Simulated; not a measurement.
# GeSe: a changed input and its effect

System: GeSe (2 atoms in the cell).
Method of run 1: DFT LDA+D3(BJ), scalar-relativistic, plane waves, PAW, PAW set soft_1, no spin polarisation.

The structure derives from a Materials Project entry. Text and figures count atoms from 1; the logs count them from 0 in places.

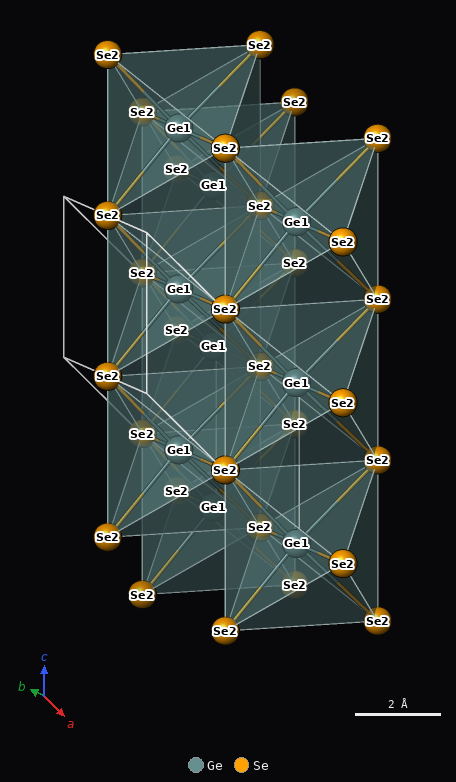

**Figure 1.** The structure (polyhedral view of the cell 2 times as large as that of the calculation, set on its symmetry axes, repeated 1 × 1 × 2, seen slightly off an axis; polyhedra are completed across the faces of the cell; atoms are numbered from 1 in the order of the input).

### The input, run 1
```yaml
crystal:
  lattice:
    - [0.0, 2.7214611394, 2.7214611394]
    - [2.7214611394, 0.0, 2.7214611394]
    - [2.7214611394, 2.7214611394, 0.0]
  atoms:
    - { symbol: Ge, position: [0.0074959733, -0.0074959733, -0.0174906043] }
    - { symbol: Se, position: [0.4931059181, 0.5068940819, 0.516086191] }
basis:
  ecutwfc: 420
kpoints:
  mp_grid: { grid: [10, 10, 10] }
hamiltonian:
  xc: lda
  pseudopotentials: { kind: paw, paw: { folder: soft_1 } }
  dispersion: d3bj
scf:
  occupations: { method: gaussian, width: 0.05 }
output:
  forces: true
  stress: true
  eigenvalues: true
```

Launched with:
```bash
dft run input.yaml --threads 1 --pin off --max-ram 2048MiB --backend cpu --events-out ev --progress --plain --runs-dir out
```

Hardware: 1 thread of Arm Neoverse N1, 98 GiB of memory available, shared host.

### Output, shortened to warnings, some set-up lines, iterations and results (run 1)
```
Warning: [file] the record states the generating functional pbe (its physics header spells it `PBE`), which answers neither for hamiltonian.xc's functional nor for the lda family's — results may be inconsistent (PPs are generated against a specific XC)
Warning: [file] the record states the generating functional pbe (its physics header spells it `PBE`), which answers neither for hamiltonian.xc's functional nor for the lda family's — results may be inconsistent (PPs are generated against a specific XC)
Warning: the engine holds no damping parameters fitted to this dispersion correction and functional, so the run takes those fitted to pbe (hamiltonian.dispersion, under Limitations)
Basis set: ecut = 420 eV, 749 PW (Γ)
Symmetry: 2 space group operations
k-points: 282 of 1000 (time reversal used)
Initial density: superposition of atomic densities (chi_scale 0.1, normalization cell, long waves kept (reshape's long-wave potential 0.00 eV rms))
[...]
SCF iter   1: F=—  HF=-9600.403365 eV  |F-HF|=—  |Δ(HF+E_count)|=         —  Δρ=3.13e-2  dr2=4.93e-1  ethr=3.10e-3  ⟨swp⟩=5.7  Hψ=24083  notcnv=0
SCF iter   2: F=—  HF=-9600.240867 eV  |F-HF|=—  |Δ(HF+E_count)|=   1.62e-1  Δρ=1.16e-2  dr2=7.21e-2  ethr=1.64e-3  ⟨swp⟩=2.5  Hψ=9818  notcnv=0
SCF iter   3: F=—  HF=-9600.214417 eV  |F-HF|=—  |Δ(HF+E_count)|=   2.65e-2  Δρ=2.34e-3  dr2=2.78e-3  ethr=2.40e-4  ⟨swp⟩=2.5  Hψ=9510  notcnv=0
SCF iter   4: F=—  HF=-9600.212751 eV  |F-HF|=—  |Δ(HF+E_count)|=   1.67e-3  Δρ=7.71e-4  dr2=1.61e-4  ethr=9.25e-6  ⟨swp⟩=2.0  Hψ=9272  notcnv=0
SCF iter   5: F=—  HF=-9600.212838 eV  |F-HF|=—  |Δ(HF+E_count)|=   8.60e-5  Δρ=1.22e-4  dr2=4.20e-6  ethr=5.36e-7  ⟨swp⟩=3.0  Hψ=9595  notcnv=0
SCF iter   6: F=—  HF=-9600.212832 eV  |F-HF|=—  |Δ(HF+E_count)|=   5.18e-6  Δρ=2.41e-5  dr2=2.57e-7  ethr=1.40e-8  ⟨swp⟩=2.0  Hψ=9588  notcnv=0
SCF iter   7: F=-9600.212832 eV  HF=-9600.212832 eV  |F-HF|=1.10e-8  |Δ(HF+E_count)|=   1.40e-7  Δρ=6.11e-6  dr2=1.65e-8  ethr=3.33e-10  ⟨swp⟩=5.1  Hψ=25579  notcnv=0
SCF 1 converged in 7 iterations: F = -9600.212832 eV  dr2 = 1.65e-8
SCF converged after 7 iterations
Free energy (F): -9600.212832 eV
Harris-Foulkes:  -9600.212832 eV  (|F-HF|=1.10e-8)
Internal energy: -9600.212832 eV  (E = F + TS)
E sigma→0 (E₀):  -9600.212832 eV
Fermi energy:    10.758538 eV
--- Per-component energies (eV) ---
  E_band       = -485.477962
  E_kinetic    = 205.126349
  E_local      = -4397.291808  (includes V_loc(G=0)·N_el)
  E_nonlocal   = -134.597650
  E_hartree    = 2238.527732
  E_xc         = -158.146802
  E_vxc        = -158.433484  (∫ρ·V_xc dr)
  E_paw        = -3973.444459  (= ΣΔE_a)
  E_vpaw       = -477.334043  (= ΣTr[D̂ρ^β])
  E_aug_tail   = -0.000361  (compensation charges beyond the density's cutoff)
  E_ewald      = -3383.746873
  E_disp       = -0.764647  (pairwise vdW)
  E_core_change = 4.125686  (= ΣΔE_core)
  E_smearing   = -0.000000  (= −TS)
  E_closure    = -0.000000  (closes the sum)
  Σ components = -9600.212832   (vs F -9600.212832, Δ=0.00e0)
--- Forces (eV/Å), atoms counted from 1 ---
  atom   1  Ge     0.03730473     0.00898870     0.00000000
  atom   2  Se    -0.03733598    -0.00900376     0.00000000
  max |Σ_I F_I| component: 3.13e-5 eV/Å
--- Stress (GPa, compression-positive) ---
        0.814228       0.226946       0.000000
        0.226946       0.316251       0.000000
        0.000000       0.000000       0.229894
  P = ⅓ Tr σ = 0.4535 GPa (4.535 kbar)
```

The input of run 2 differs as follows (lines with − go, lines with + come):
```diff
-  ecutwfc: 420
+  ecutwfc: "29.4 Ry"
+  n_extra_bands: 32
```

What does this change do to the results?

The free energy of run 2 is 0.32 meV per atom higher, which comes mainly from the change of cutoff or grids; a solver setting shouldn't move a converged energy. More plane waves can only lower the energy of a fixed Hamiltonian, so the higher cutoff gives the lower value. The number of SCF iterations is the same. The plane waves at Γ go from 749 to 725. On the same kind of shared host run 2 took about 2 times as long.

### Output, shortened to warnings, some set-up lines, iterations and results (run 2)
```
Warning: basis.ecutwfc = 400.00737781602356 eV is below the records' recommended 420 eV, and the density's cutoff is lower with it unless basis.ecutrho_ratio is high enough to keep the records' density cutoff: compare with a run at a higher cutoff
Warning: [file] the record states the generating functional pbe (its physics header spells it `PBE`), which answers neither for hamiltonian.xc's functional nor for the lda family's — results may be inconsistent (PPs are generated against a specific XC)
Warning: [file] the record states the generating functional pbe (its physics header spells it `PBE`), which answers neither for hamiltonian.xc's functional nor for the lda family's — results may be inconsistent (PPs are generated against a specific XC)
Warning: the engine holds no damping parameters fitted to this dispersion correction and functional, so the run takes those fitted to pbe (hamiltonian.dispersion, under Limitations)
Basis set: ecut = 400.00737781602356 eV, 725 PW (Γ)
Symmetry: 2 space group operations
k-points: 282 of 1000 (time reversal used)
Initial density: superposition of atomic densities (chi_scale 0.1, normalization cell, long waves kept (reshape's long-wave potential 0.00 eV rms))
[...]
SCF iter   1: F=—  HF=-9600.402544 eV  |F-HF|=—  |Δ(HF+E_count)|=         —  Δρ=3.13e-2  dr2=4.94e-1  ethr=3.10e-3  ⟨swp⟩=5.6  Hψ=53640  notcnv=0  defer=4119
SCF iter   2: F=—  HF=-9600.242486 eV  |F-HF|=—  |Δ(HF+E_count)|=   1.60e-1  Δρ=1.19e-2  dr2=7.98e-2  ethr=1.65e-3  ⟨swp⟩=2.0  Hψ=16931  notcnv=0  defer=7602
SCF iter   3: F=—  HF=-9600.213958 eV  |F-HF|=—  |Δ(HF+E_count)|=   2.85e-2  Δρ=2.37e-3  dr2=3.36e-3  ethr=2.66e-4  ⟨swp⟩=3.0  Hψ=10067  notcnv=0  defer=7603
SCF iter   4: F=—  HF=-9600.212162 eV  |F-HF|=—  |Δ(HF+E_count)|=   1.80e-3  Δρ=9.44e-4  dr2=2.86e-4  ethr=1.12e-5  ⟨swp⟩=2.0  Hψ=9862  notcnv=0  defer=7603
SCF iter   5: F=—  HF=-9600.212200 eV  |F-HF|=—  |Δ(HF+E_count)|=   3.80e-5  Δρ=1.48e-4  dr2=5.87e-6  ethr=9.52e-7  ⟨swp⟩=2.8  Hψ=9148  notcnv=0  defer=7603
SCF iter   6: F=—  HF=-9600.212190 eV  |F-HF|=—  |Δ(HF+E_count)|=   1.02e-5  Δρ=3.48e-5  dr2=5.52e-7  ethr=1.96e-8  ⟨swp⟩=2.0  Hψ=9881  notcnv=0  defer=7603
SCF iter   7: F=-9600.212190 eV  HF=-9600.212190 eV  |F-HF|=3.32e-8  |Δ(HF+E_count)|=   1.17e-7  Δρ=9.47e-6  dr2=4.53e-8  ethr=3.33e-10  ⟨swp⟩=10.8  Hψ=87190  notcnv=0
SCF 1 converged in 7 iterations: F = -9600.212190 eV  dr2 = 4.53e-8
SCF converged after 7 iterations
Free energy (F): -9600.212190 eV
Harris-Foulkes:  -9600.212190 eV  (|F-HF|=3.32e-8)
Internal energy: -9600.212190 eV  (E = F + TS)
E sigma→0 (E₀):  -9600.212190 eV
Fermi energy:    10.758668 eV
--- Per-component energies (eV) ---
  E_band       = -485.450331
  E_kinetic    = 205.138692
  E_local      = -4397.252383  (includes V_loc(G=0)·N_el)
  E_nonlocal   = -134.671473
  E_hartree    = 2238.486206
  E_xc         = -158.150496
  E_vxc        = -158.438212  (∫ρ·V_xc dr)
  E_paw        = -3973.376606  (= ΣΔE_a)
  E_vpaw       = -477.194760  (= ΣTr[D̂ρ^β])
  E_aug_tail   = -0.000296  (compensation charges beyond the density's cutoff)
  E_ewald      = -3383.746873
  E_disp       = -0.764647  (pairwise vdW)
  E_core_change = 4.125686  (= ΣΔE_core)
  E_smearing   = -0.000000  (= −TS)
  E_closure    = 0.000000  (closes the sum)
  Σ components = -9600.212190   (vs F -9600.212190, Δ=0.00e0)
--- Forces (eV/Å), atoms counted from 1 ---
  atom   1  Ge     0.03767110     0.00915814     0.00000000
  atom   2  Se    -0.03772044    -0.00918458     0.00000000
  max |Σ_I F_I| component: 4.93e-5 eV/Å
--- Stress (GPa, compression-positive) ---
        0.825207       0.226466       0.000000
        0.226466       0.326775       0.000000
        0.000000       0.000000       0.240213
  P = ⅓ Tr σ = 0.4641 GPa (4.641 kbar)
```

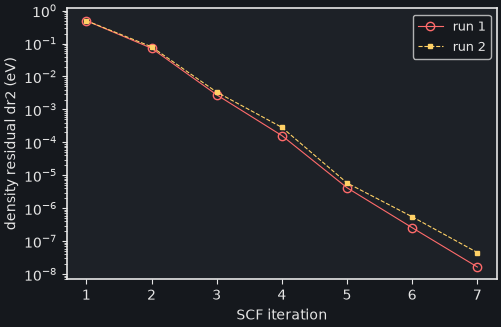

**Figure 2.** Convergence of the two runs: density residual dr2 against the SCF iteration. Run 1 takes 7 iterations in all, and run 2 takes 7.

### The two runs side by side

```tsv
quantity	run 1	run 2
outcome	converged	converged
free energy per atom (eV)	−4800.1064	−4800.1061
gap on the mesh (eV)	0.50	0.50
pressure (GPa)	0.45	0.46
largest force (eV/Å)	0.038	0.039
SCF iterations	7	7
irreducible k-points	282	282
plane waves at Γ	749	725
wall time (shared host)	39 s	77 s
```

For run 1: Warnings: the PAW datasets were made with another functional; the dispersion correction has no parameters fitted for this combination and takes those fitted for PBE. For run 2: These settings are looser than, or depart from, a standard set-up, so the numbers are not reference values for this system. Warnings: the cutoff is below the recommended one; the PAW datasets were made with another functional; the dispersion correction has no parameters fitted for this combination and takes those fitted for PBE.
